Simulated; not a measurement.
## Energy of Al along a shift of atoms along one path

System: Al (P-3m1, 2 atoms in the cell).
Method: DFT r2SCAN, scalar-relativistic, plane waves, PAW, no spin polarisation.

The 5 runs differ only in the geometry, by a shift of atoms along one path in a fixed cell. The shift s is measured from run 3: Al1 moves along the Cartesian direction (0.71, 0.71, 0.00). The structure derives from a Materials Project entry.

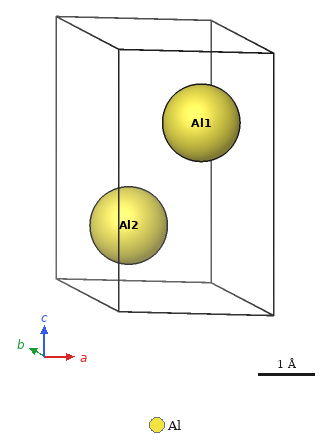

Figure 1. The structure of run 3 (spheres-only view of the cell of the calculation, seen slightly off an axis; atoms are numbered from 1 in the order of the input).

### Input of run 3
```yaml
crystal:
  lattice:
    - [2.8124553515, 0.0, 0.0]
    - [-1.4062276757, 2.4356577814, 0.0]
    - [0.0, 0.0, 4.86685]
  atoms:
    - { symbol: Al, position: [0.6666666667, 0.3333333333, 0.6883584865] }
    - { symbol: Al, position: [0.3333333333, 0.6666666667, 0.25] }
basis:
  ecutwfc: 500
kpoints:
  mp_grid: { grid: [18, 18, 10] }
hamiltonian:
  xc: r2scan
scf:
  occupations: { method: gaussian, width: 0.15 }
output:
  forces: true
  stress: true
  eigenvalues: true
```

Command:
```bash
dft run input.yaml --threads 1 --pin off --max-ram 2560MiB --backend cpu --events-out ev --progress --plain --runs-dir out
```

Lattice vectors (Å) and fractional positions of run 3:
```
   2.812455    0.000000    0.000000
  -1.406228    2.435658    0.000000
   0.000000    0.000000    4.866850
Al  0.666667  0.333333  0.688358
Al  0.333333  0.666667  0.250000
```

Run 2 differs from it as follows:
```diff
-    - { symbol: Al, position: [0.6666666667, 0.3333333333, 0.6883584865] }
+    - { symbol: Al, position: [0.6071801185, 0.2897861577, 0.6883584865] }
```

### Results, with one run withheld

| run | shift s of Al1 (Å) | free energy per atom, from the lowest run given (meV) | pressure (GPa) | force along the path (eV/Å) |
| --- | --- | --- | --- | --- |
| 1 | −0.3000 | 24.88 | 0.88 | 0.288 |
| 2 | −0.1500 | ? | ? | ? |
| 3 | 0.0000 | 0.00 | 0.25 | 0.000 |
| 4 | 0.1500 | 8.34 | 0.46 | −0.230 |
| 5 | 0.3000 | 35.20 | 1.15 | −0.490 |

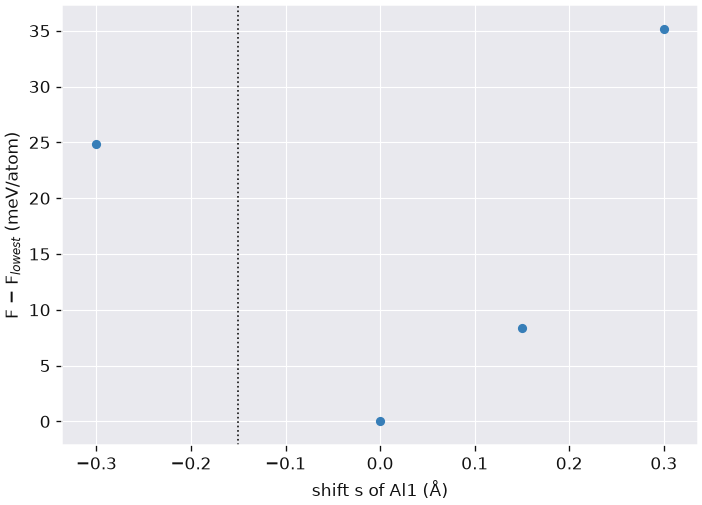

Figure 2. Free energy per atom of the runs given; the dotted line marks run 2.

Fit the runs given and predict run 2.

A quadratic polynomial in the coordinate, fitted to the 4 runs given, misses them by at most 1.02 meV per atom. With x = s − 0.0375, it reads F = 0.32886 + 41.915 x + 340.85 x² (meV per atom). At run 2 it gives 4.45 meV per atom, and the run itself gives 7.01. The slope of the fit gives a force −dF/ds of 0.172 eV/Å along the path (summed over the atoms that move), and the printed forces give 0.177 eV/Å. The fit has its minimum at s = −0.0240 Å. So low a polynomial doesn't follow these energies more closely.

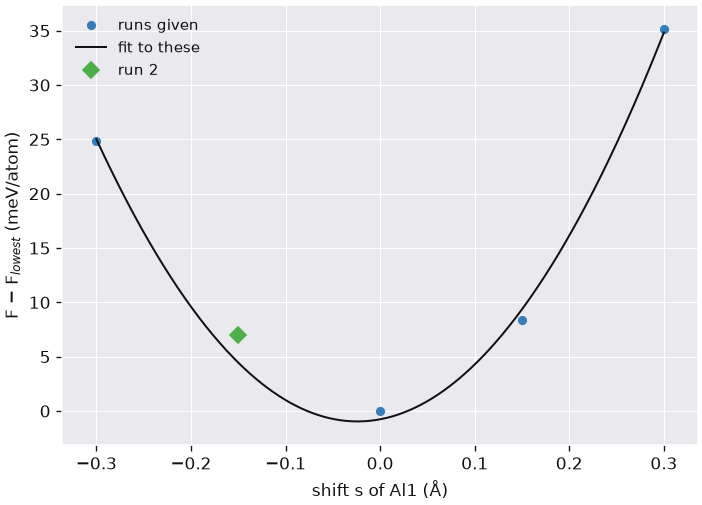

Figure 3. The fit and the withheld run.

### Output, shortened to warnings, some set-up lines, iterations and results (run 2)
```
Basis set: ecut = 500 eV, 845 PW (Γ), exchange–correlation on 96×96×144 points (64 copies of the dense FFT grid, shifted against one another)
Symmetry: 2 space group operations
k-points: 1624 of 3240
Initial density: superposition of atomic densities (neutral atoms: chi_scale 0, normalization atom), corrected by the library's trained network
[...]
SCF iter   1: F=—  HF=-1080.510156 eV  |F-HF|=—  |Δ(HF+E_count)|=         —  Δρ=3.56e-3  dr2=5.31e-3  dr2_τ=9.43e-3  ethr=1.77e-3  ⟨swp⟩=5.2  Hψ=91442  notcnv=0
SCF iter   2: F=—  HF=-1080.522268 eV  |F-HF|=—  |Δ(HF+E_count)|=   1.21e-2  Δρ=3.00e-3  dr2=3.59e-3  dr2_τ=9.27e-6  ethr=8.85e-5  ⟨swp⟩=2.1  Hψ=29170  notcnv=0
SCF iter   3: F=—  HF=-1080.521695 eV  |F-HF|=—  |Δ(HF+E_count)|=   5.73e-4  Δρ=5.13e-4  dr2=2.29e-4  dr2_τ=1.87e-6  ethr=5.98e-5  ⟨swp⟩=1.0  Hψ=11120  notcnv=0
SCF iter   4: F=—  HF=-1080.521663 eV  |F-HF|=—  |Δ(HF+E_count)|=   3.17e-5  Δρ=3.53e-4  dr2=7.57e-5  dr2_τ=4.46e-7  ethr=3.82e-6  ⟨swp⟩=1.9  Hψ=13827  notcnv=0
SCF iter   5: F=—  HF=-1080.521660 eV  |F-HF|=—  |Δ(HF+E_count)|=   3.02e-6  Δρ=1.03e-4  dr2=2.58e-6  dr2_τ=4.97e-8  ethr=1.26e-6  ⟨swp⟩=1.5  Hψ=12986  notcnv=0
SCF iter   6: F=-1080.521663 eV  HF=-1080.521663 eV  |F-HF|=6.06e-8  |Δ(HF+E_count)|=   2.61e-6  Δρ=1.53e-5  dr2=5.77e-8  dr2_τ=1.46e-9  ethr=1.67e-9  ⟨swp⟩=3.7  Hψ=47331  …
SCF 1 converged in 6 iterations: F = -1080.521663 eV  dr2 = 5.77e-8
SCF converged after 6 iterations
Free energy (F): -1080.521663 eV
Harris-Foulkes:  -1080.521663 eV  (|F-HF|=6.06e-8)
Internal energy: -1080.511612 eV  (E = F + TS)
E sigma→0 (E₀):  -1080.516638 eV
Entropy (-TS):   -0.010051 eV (-5.025 meV/atom)
Fermi energy:    7.814435 eV
--- Per-component energies (eV) ---
  E_band       = 18.608621
  E_kinetic    = 46.352036
  E_local      = 16.181113  (includes V_loc(G=0)·N_el)
  E_nonlocal   = 19.482622
  E_hartree    = 1.641510
  E_xc         = -73.420917
  E_vxc        = -62.339994  (∫ρ·V_xc dr)
  E_paw        = -946.235876  (= ΣΔE_a)
  E_vpaw       = -6.837953  (= ΣTr[D̂ρ^β])
  E_aug_tail   = -0.000002  (compensation charges beyond the density's cutoff)
  E_vtau       = 2.487843  (kinetic-family band-sum trace: ∫τ·v_τ [+ j·A + Jᵃ·Aᵃ] dr)
  E_ewald      = -144.391882
  E_core_change = -0.120216  (= ΣΔE_core)
  E_smearing   = -0.010051  (= −TS)
  E_closure    = 0.000000  (closes the sum)
  Σ components = -1080.521663   (vs F -1080.521663, Δ=0.00e0)
--- Forces (eV/Å), atoms counted from 1 ---
  atom   1  Al     0.10634670     0.14377564     1.37680284
  atom   2  Al    -0.10634670    -0.14377564    -1.37680284
  max |Σ_I F_I| component: 0.00e0 eV/Å
--- Stress (GPa, compression-positive) ---
       -0.282679      -0.244264       0.784974
       -0.244264       0.191908       1.082523
        0.784975       1.082524       1.379002
  P = ⅓ Tr σ = 0.4294 GPa (4.294 kbar)
```

Run times: 5 timed runs behind this (r2SCAN single point; inputs of 2 atoms) needed 11 to 53 s of wall time each (median 52 s), on one thread of Arm Neoverse V1. The hosts were shared, so the times are rough. The program was a development build.
